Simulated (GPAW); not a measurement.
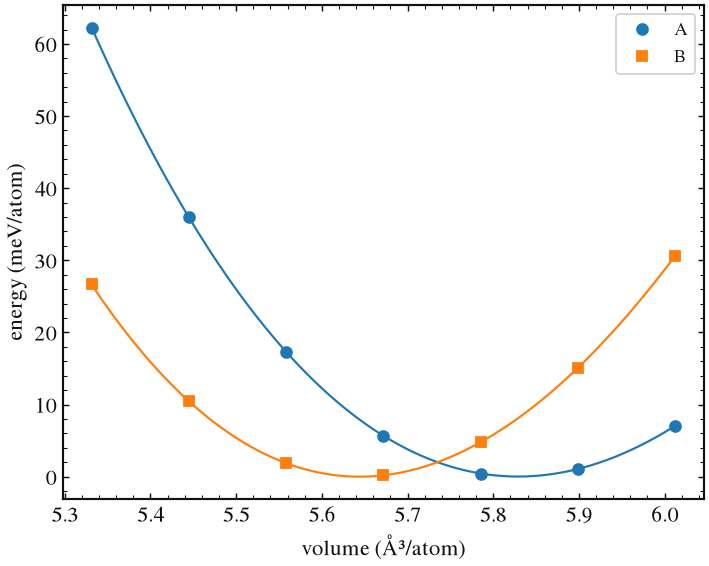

The figure compares two calculations of the energy against volume, each curve from its own zero. The first is for C, space group Fd-3m (No. 227).

The cell holds 2 atoms.

Calculation (GPAW 26.7.0): PAW DFT in plane waves, on a grid or in atomic orbitals, no spin polarisation; energies at scaled volumes of the given cell, shape and fractions fixed, counted from the fit's minimum, third-order Birch-Murnaghan fit. Level: vdW-DF.

| setting | value |
| --- | --- |
| k mesh | 10×10×10 |
| occupations | Fermi–Dirac |
| smearing width | 0.05 eV |
| potentials | GPAW PAW data sets (gpaw data 1.2.1) |
| wave cutoff | 800 eV |
| program settings | basis pw |

In the second, the level changes from vdW-DF to r2SCAN. The second calculation uses k mesh 13×13×13.

**Which of A and B is the second calculation, and what did the change do?**

B. The equilibrium volume falls from 5.83 to 5.64 Å³/atom (−3.3 %) and the bulk modulus rises from 410 to 451 GPa (+10 %).

For r2SCAN, limits of the calculation: the fit and the printed pressures may not fully agree, or the minimum may lie near the end of the range.

V0 and the bulk modulus come from third-order Birch–Murnaghan fits.

Wall time of the runs with 2 atoms in the input: vdW-DF equation of state, 50 s on one thread of Intel Xeon Platinum 8488C (Sapphire Rapids); r2SCAN equation of state, 5.3 min on one thread of Intel Xeon Platinum 8259CL (Skylake/Cascade Lake). The times give a sense of scale, and aren't a controlled comparison. The hosts were shared with other jobs, which can slow a run.
